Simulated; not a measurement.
A series of calculations on TiMo

### Relaxation

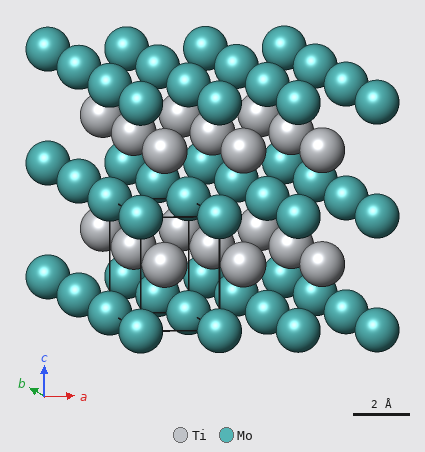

This is the input geometry for a relaxation of crystalline TiMo (set up in Cmmm). Style: spheres-only. Shown: the cell of the calculation, repeated 3 × 3 × 2 with one cell outlined, slightly off an axis.

All numbers below come from DFT PBE, scalar-relativistic, plane waves, PAW.

Input
```yaml
crystal:
  lattice:
    - [1.593572, -2.3604228448, 0.0]
    - [1.593572, 2.3604228448, 0.0]
    - [0.0, 0.0, 4.2507215034]
  atoms:
    - { symbol: Ti, position: [0.5, 0.5, 0.5] }
    - { symbol: Mo, position: [0.0, 0.0, 0.0] }
basis:
  ecutwfc: 420
kpoints:
  mp_grid: { grid: [16, 16, 10] }
hamiltonian:
  xc: pbe
scf:
  occupations: { method: gaussian, width: 0.1 }
output:
  forces: true
  stress: true
  eigenvalues: true
  write_density: true
  write_potential: true
  elf: true
  volumetric_format: npy
relax:
  adjacent_minimum: "off"
  f_tol: 0.005
  max_steps: 80
  cell: { stress_tol: 0.05 }
```

Run as
```bash
dft run input.yaml --threads 1 --pin off --max-ram 3072MiB --backend cpu --events-out ev --progress --plain --runs-dir out
```

**Predict the outcome.**

The atoms keep their places relative to the cell (all moves are under 0.005 Å). The drawn cell changes as follows: a = b 2.848 → 2.823 Å (−0.9 %), c 4.251 → 4.299 Å (+1.1 %), γ 112.0° → 111.3°; the volume changes by −0.2 %. Among the contacts that change: Mo2–Mo2 2.848 → 2.823 Å, Ti1–Ti1 2.848 → 2.823 Å, Ti1–Mo2 2.656 → 2.675 Å. The space group stays Cmmm (No. 65). After 3 accepted moves (5 points after the start) the energy has fallen by 1.5 meV per atom. All forces vanish by symmetry, so only the cell relaxes. Pressure: −0.32 GPa at the start and 0.00 GPa at the end. The line search rejected the trial step at point 2 of the run, counted from 0. At 1 point the geometry stayed and the basis and grid were re-selected for the new cell (energy shift of less than 0.05 meV per atom at most each time).

The end point in the same view:

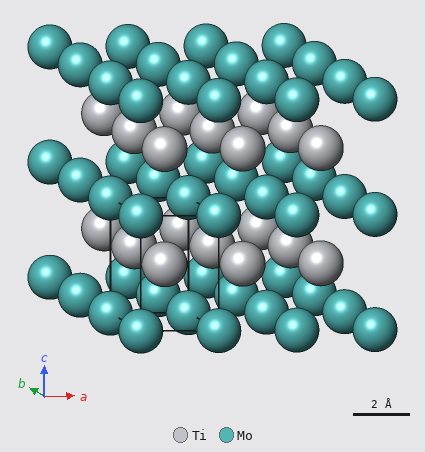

### Relaxation

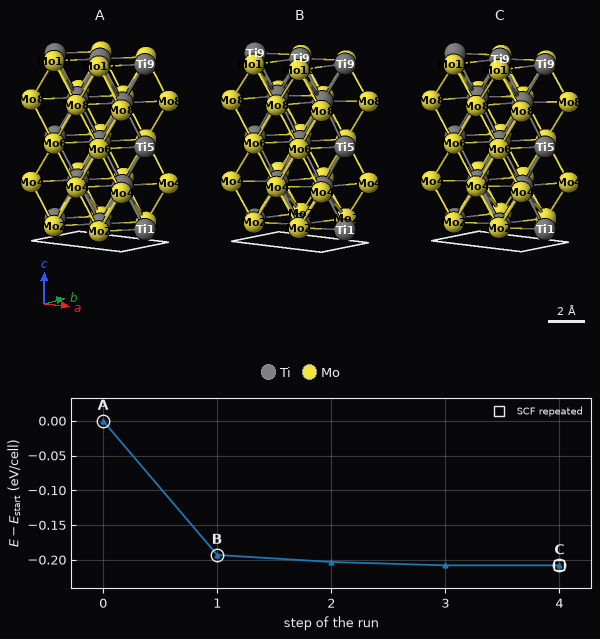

Frames of a relaxation of a slab of composition TiMo (cut from the Cmmm phase), marked on the history of the run. Style: ball-and-stick. Shown: the 2 × 1 repeat of the cell, outlined in the plane, without the vacuum, from a free direction.

Case: (0 1 0) slab, atoms relaxed. The slab is the (0 1 0) face of TiMo.

All numbers below come from DFT PBE, scalar-relativistic, plane waves, PAW. Set-up: plane-wave cutoff 420 eV; k-point mesh 11 × 8 × 1; occupations gaussian; smearing width 0.1 eV; no spin polarisation; dipole correction; atoms relaxed in a fixed cell; force threshold 0.02 eV/Å; at most 60 steps.

Question: Describe the path.

Answer: After 3 accepted moves (4 points after the start) the energy has fallen by 0.208 eV per cell of the calculation. Largest force component: 0.91 eV/Å at the start, 0.011 eV/Å at the end. 1 step only repeated the SCF at the same geometry. The largest moves relative to the layer's centre, 0.20 Å, are those of Mo atoms. By element the largest moves are Mo 0.20 Å, Ti 0.04 Å. The cell doesn't change. Some distances before and after: Mo–Ti 3.171 → 3.000 Å, Mo–Mo 2.823 → 2.705 Å, Mo–Mo 2.823 → 2.777 Å, Mo–Ti 3.171 → 3.130 Å. Bond angles that change, for instance: Mo–Ti–Mo 180.0° → 171.5°, Mo–Ti–Ti 70.4° → 66.5°, Mo–Ti–Ti 109.6° → 106.1°. From step 0 to 1: Mo atoms move most (0.19 Å), energy −0.193 eV per cell of the calculation. From step 1 to 4: Ti atoms move most (0.05 Å), energy −15.0 meV per cell of the calculation.

| step | E − E(0), meV/atom | largest force component, eV/Å | note |
| --- | --- | --- | --- |
| 0 | 0.00 | 0.9117 |  |
| 1 | -19.30 | 0.2822 |  |
| 2 | -20.32 | 0.0980 |  |
| 3 | -20.80 | 0.0108 |  |
| 4 | -20.80 | 0.0108 | same geometry, SCF repeated |

### A change

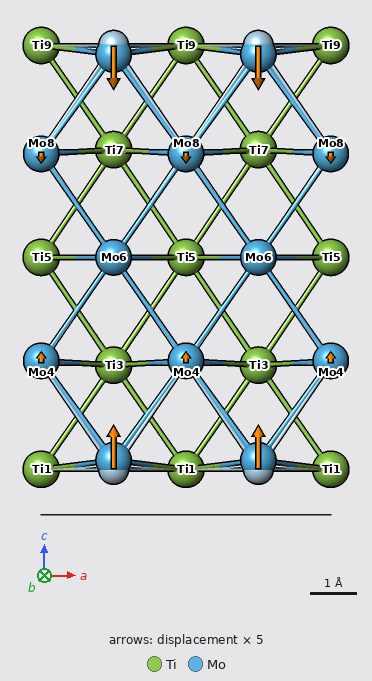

A (0 1 0) slab of TiMo as cut from the relaxed bulk, drawn pale, and a changed version of it, drawn solid. The orange arrows show how the atoms are displaced, magnified 5 times. Style: ball-and-stick. Shown: the 2 × 2 repeat of the cell, outlined in the plane, without the vacuum, along the b axis.

These are results of an electronic-structure code, DFT PBE, scalar-relativistic, plane waves, PAW, not measurements. Set-up: plane-wave cutoff 420 eV; occupations gaussian; smearing width 0.1 eV; no spin polarisation. The k-mesh is chosen for each cell (11×8×15, 11×8×1).

### What was done to the structure, and with what result?

The atoms of the slab are relaxed at the bulk's in-plane cell. The surface energy (mean of the two faces) falls from 2.29 to 2.16 J/m². The top spacing, between the TiMo and TiMo planes, goes from 2.33 to 2.24 Å (−4.0 %), the bottom one (TiMo to TiMo) from 2.33 to 2.24 Å (−4.0 %). The top plane rumples by 0.20 Å. The cell stays as it was. The largest moves relative to the layer's centre, 0.20 Å, are those of Mo atoms. Largest moves by element: Mo 0.20 Å, Ti 0.04 Å. Among the bonded contacts that change: Mo–Mo 2.823 → 2.705 to 2.777 Å, Ti–Ti 2.823 → 2.789 to 2.855 Å, Mo–Ti 2.675 → 2.675 to 2.682 Å.

Wall time of the runs, where recorded: PBE single point (2 runs, 2 to 10 atoms), 10 to 82 s each on one thread (processor not recorded); PBE cell relaxation (2 atoms), 69 s on one thread of Arm Neoverse V2; PBE relaxation (10 atoms), 8.7 min on one thread (processor not recorded). The times give a sense of scale, and aren't a controlled comparison. Some hosts were shared, and the program was a development build.
